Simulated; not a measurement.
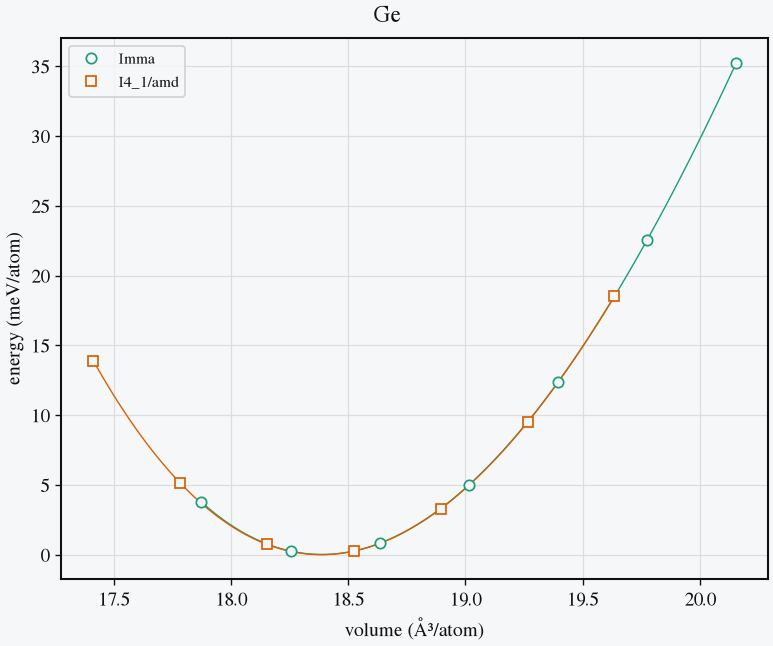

The plot gives the computed energy against volume, with one curve for each structure, for Ge. Each energy curve has its own zero, so the curves don't rank the structures.

How it was computed, with an electronic-structure code: all-electron LAPW DFT, no spin polarisation; energies at scaled volumes of the given cell, shape and fractions fixed, counted from the fit's minimum, third-order Birch-Murnaghan fit. Level: PBEsol.

k mesh 11×11×11; occupations Fermi–Dirac; smearing width 0.05 eV; potentials all electron LAPW, scalar relativistic.

Limits of the calculation: the atomic fractions, and in a volume scan the shape, are frozen while scaling, which makes layered, chain and framework solids too stiff.

The computed values:

Imma:
```json
{"volume (Å³/atom)": "17.87", "energy (meV/atom)": "3.75"}
{"volume (Å³/atom)": "18.25", "energy (meV/atom)": "0.24"}
{"volume (Å³/atom)": "18.63", "energy (meV/atom)": "0.81"}
{"volume (Å³/atom)": "19.01", "energy (meV/atom)": "4.98"}
{"volume (Å³/atom)": "19.39", "energy (meV/atom)": "12.36"}
{"volume (Å³/atom)": "19.78", "energy (meV/atom)": "22.55"}
{"volume (Å³/atom)": "20.16", "energy (meV/atom)": "35.26"}
```

I4_1/amd:
```json
{"volume (Å³/atom)": "17.41", "energy (meV/atom)": "13.90"}
{"volume (Å³/atom)": "17.78", "energy (meV/atom)": "5.14"}
{"volume (Å³/atom)": "18.15", "energy (meV/atom)": "0.74"}
{"volume (Å³/atom)": "18.52", "energy (meV/atom)": "0.25"}
{"volume (Å³/atom)": "18.89", "energy (meV/atom)": "3.28"}
{"volume (Å³/atom)": "19.27", "energy (meV/atom)": "9.47"}
{"volume (Å³/atom)": "19.64", "energy (meV/atom)": "18.51"}
```

Run times: of two timed runs behind this (PBEsol equation of state; inputs of 2 atoms), the shorter took 2.9 min of wall time and the longer 4.2 min, on one thread of Arm Neoverse V2 or Intel Xeon Platinum 8375C (Ice Lake). The hosts were shared, so the times are rough. The program was a development build.
